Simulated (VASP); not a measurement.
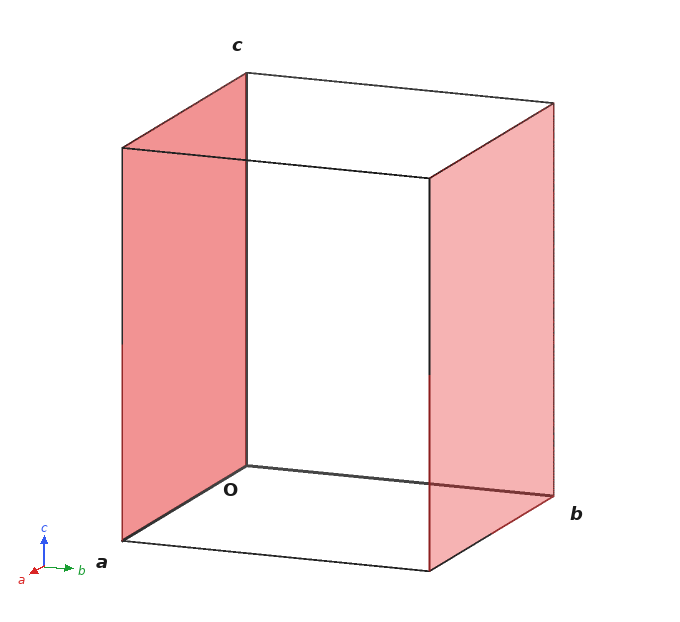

For HgPd, an entry of the Crystallography Open Database, as set up for an electronic-structure calculation: every member of one family of equally spaced planes, hx + ky + lz = a whole number, that cuts the unit cell is shaded (one member passes through the origin O). All values are computed from the atomic coordinates in the standard setting (tolerance 0.002 Å).

a = 3.026 Å, b = 3.026 Å, c = 3.702 Å, α = 90.00°, β = 90.00°, γ = 90.00°.

> What are the Miller indices?

(0 1 0); the opposite sign names the same planes. The member next to the origin meets the axes a never, b at 1, c never.

> What is the spacing?

d = 3.026 Å.

> The space group is P4/mmm, No. 123. How many reflections hkl are equivalent to this one (itself included), and does it occur?

4 reflections are equivalent in the Laue class 4/mmm. The space group allows the reflection.

The PBE single point behind this (2 atoms in its input) needed 11 s of wall time on one MPI rank of AMD EPYC 9R45 (Zen 5). Command: `mpirun -np 1 vasp_std > vasp.out`. The host was shared, so the time is rough.
